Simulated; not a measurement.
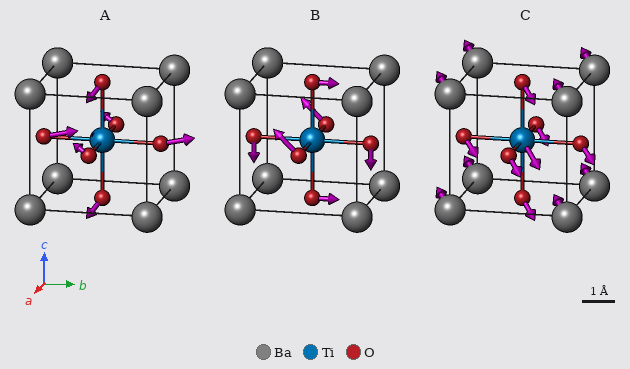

Three optical modes of solid BaTiO$_{3}$ relaxed at 25 GPa at the zone centre, in no order (one member of each degenerate set). The purple arrows are the displacements of the atoms (eigenvector over the root of the mass), of arbitrary overall length and sign. The picture is a ball-and-stick view of the conventional cell, seen slightly off an axis. Lengths and directions refer to the drawn axes. Only the shorter bonds are drawn.

Computed with DFT PBE+U, scalar-relativistic, plane waves, PAW. Settings: plane-wave cutoff 420 eV; k-point mesh 8 × 8 × 8; occupations fixed; U Ti 4.0 eV; target pressure 25 GPa; no spin polarisation.

Frequencies are those without the non-analytic (LO–TO) term.

Rank the modes by frequency, softest first.

Answer. C (210 cm⁻¹), B (297 cm⁻¹), A (556 cm⁻¹). C, T₁u: The Ti and O sublattices move against the Ba sublattice, along [1 1 −1]; the kinetic energy is shared as Ba 41 %, Ti 37 %, O 22 %. B, T₂u: The Ba and Ti atoms stay at rest; atoms of one kind move against one another, with no net shift of their sublattice. A, T₁u: The Ba atoms stay at rest; it stretches short O–Ti bonds (1.94 Å); the kinetic energy is shared as O 99 %, Ti 1 %.

Cost: the PBE+U phonon run behind this took 7.3 min of wall time on 2 threads of Arm Neoverse V1, with a peak memory of 2.1 GiB. Launch command: `dft run input.yaml --threads 2 --pin off --max-ram 7168MiB --backend cpu --events-out ev --progress --plain --runs-dir out`. The host was shared, and the program was a development build.
